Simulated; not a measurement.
The coordinates of a crystal:

```
W O
1.0
     3.78748    0.00000    0.00000
     0.00000    3.78748    0.00000
     0.00000    0.00000    3.78748
W O
1 3
Direct
  0.00000 0.00000 0.00000
  0.00000 0.00000 0.50000
  0.00000 0.50000 0.00000
  0.50000 0.00000 0.00000
```

Question: What does this file describe?

Answer: Formula: WO3. The symmetry is that of Pm-3m (No. 221), on a primitive cubic lattice. Type of structure: ReO₃ type. Counting shared atoms by their share gives 1 W, 3 O, or 4 atoms. Each W atom is coordinated by six O in an octahedral arrangement at 1.89 Å. The neighbours of O are two W in a linear arrangement at 1.89 Å. The bonds build a three-dimensional framework.

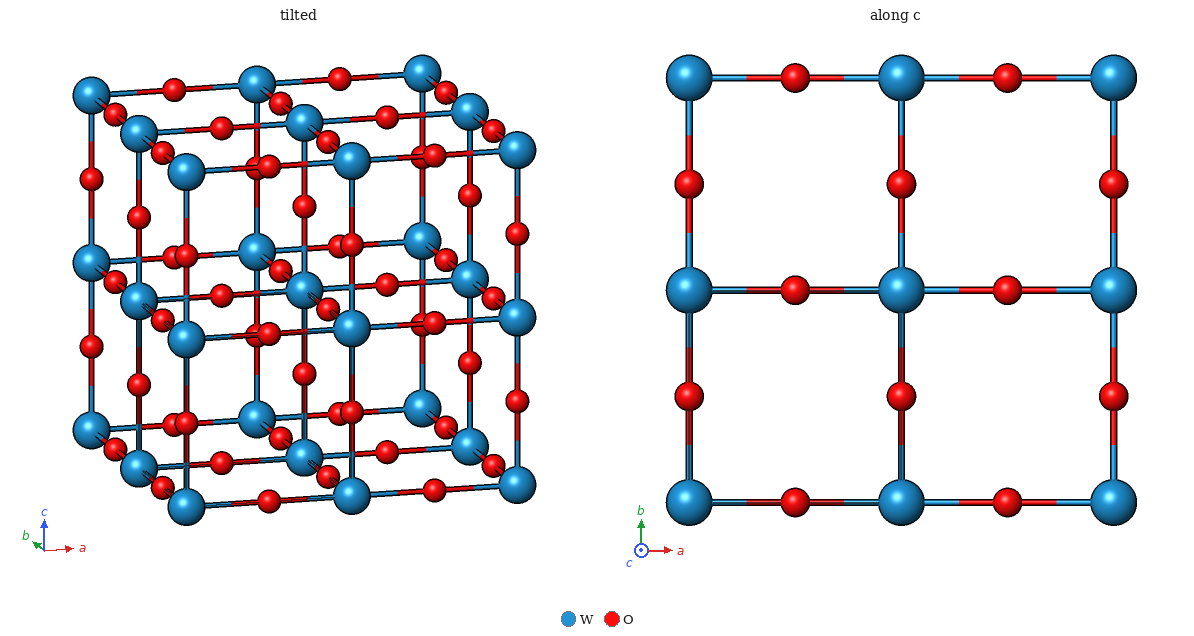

Drawn in the ball-and-stick manner and seen slightly off an axis and along the c axis. 2×2×2 cells are drawn; the solid outline is the conventional unit cell. Colours: tungsten blue, oxygen red.

The starting point was a structure listed in the Materials Project. The cell was then strained or its atoms displaced on purpose. A calculation with the program used it as input.

At this level of theory the cell isn't at rest (compressed, at 8 GPa), so its distances can differ from those at equilibrium, the more so the softer the solid.

The PBE single point behind this (4 atoms in its input) took 1.9 s on one thread of Arm Neoverse V2. Command: `dft run input.yaml --threads 1 --pin off --max-ram 2560MiB --backend cpu --events-out ev --progress --plain --runs-dir out`. The host was shared, so the time is rough. The program was a development build.
